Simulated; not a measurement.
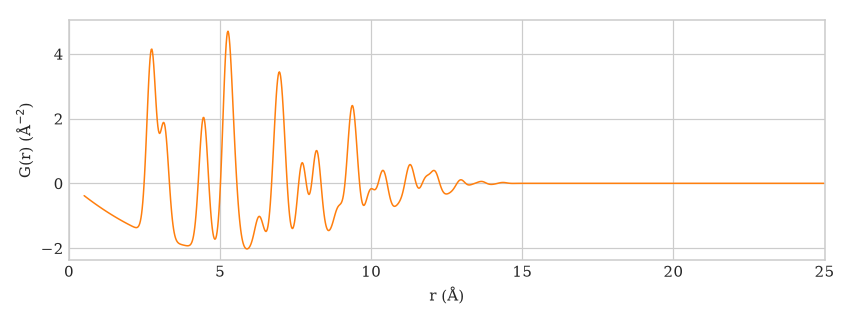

Computed X-ray G(r), with each pair weighted by the product of the atomic numbers (X-ray weights at Q = 0) and a uniform peak width σ = 0.15 Å, for spherical particles of W with the bulk structure: the bulk G(r) is multiplied by the envelope of a sphere of diameter D, 1 − 3r/2D + r³/2D³, with no surface relaxation. The number density is 0.0637 atoms per Å³. Structure used: the geometry relaxed with the program, DFT, PBEsol, plane waves (420 eV) with PAW, scalar-relativistic.

Estimate the particle diameter.

About 15 Å (1.5 nm): the signal vanishes at r = D, fading from view somewhat earlier.

Roughly how many atoms does one particle hold?

About 110 (number density 0.0637 Å⁻³ times πD³/6).

Timing: the PBEsol relaxation behind this took 8 s of wall time on one thread (processor not recorded). The program was a development build.
